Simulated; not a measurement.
Consider AlNi3.

The calculation's input:

```
crystal:
  lattice:
    - [3.4511354705, 0.0, 0.0]
    - [0.0, 3.4511354705, 0.0]
    - [0.0, 0.0, 3.4511354705]
  atoms:
    - { symbol: Ni, position: [0.5, 0.5, 0.0], spin: 1.0 }
    - { symbol: Ni, position: [0.5, 0.0, 0.5], spin: 1.0 }
    - { symbol: Ni, position: [0.0, 0.5, 0.5], spin: 1.0 }
    - { symbol: Al, position: [0.0, 0.0, 0.0] }
hamiltonian:
  xc: r2scan
  pseudopotentials: { kind: paw }
magnetization:
  spin_polarized: true
kpoints:
  mp_grid: { grid: [8, 8, 8] }
scf:
  occupations: { method: fermi_dirac, width: 0.05 }
output:
  forces: true
  stress: true
  eigenvalues: true
  write_density: true
  write_potential: true
  elf: true
  volumetric_format: npy
```

Command:

```sh
dft run input.yaml --threads 2 --pin off --max-ram 5632MiB --backend cpu --events-out ev --progress --plain --runs-dir out
```

Below, planes, directions and counts refer to the conventional cell (a = 3.45 Å, b = 3.45 Å, c = 3.45 Å, α = 90.00°, β = 90.00°, γ = 90.00°).

Space group Pm-3m; a cell that goes back to a database of computed crystals (as listed there, or changed since), not necessarily the ambient phase; computed pressure about 15 GPa in this cell; spin-polarised.

Theory: Kohn-Sham DFT of a periodic cell, r2SCAN, built-in PAW.

Predict the valence pseudo-density, electron localisation function and spin density between the atoms.

Answer. Al–Ni (2.44 Å): ρ at the midpoint is about 0.33 e/Å³; the ELF is about 0.35 at the midpoint.
The largest spin moments sit on Ni: +0.3 μB (×3) in one cell of 4 atoms: parallel main moments (a ferromagnetic arrangement) in this solution. The cell of the calculation (4 atoms) carries 0.8 μB of net spin moment.

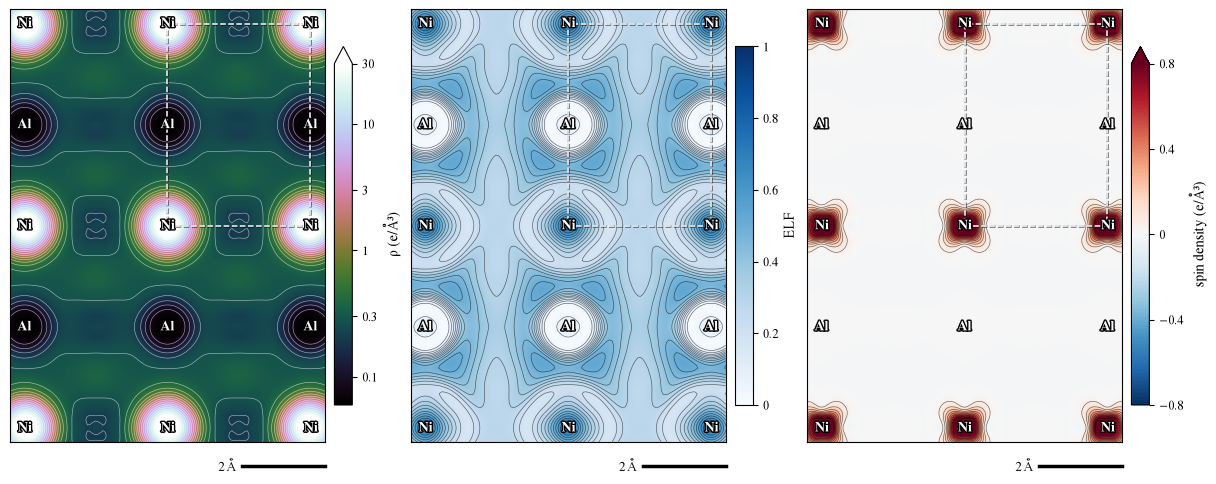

Computed valence pseudo-density, electron localisation function and spin density on the (101) plane of the conventional cell, in this order. 

The density is the valence pseudo-density of a PAW calculation; it isn't the true density close to the nuclei.

The r2SCAN single point behind this (4 atoms in its input) needed 19 s on 2 threads of AMD EPYC 7R43 (Zen 3), with a peak memory of 0.56 GiB. The host was shared, so the time is rough. The program was a development build.
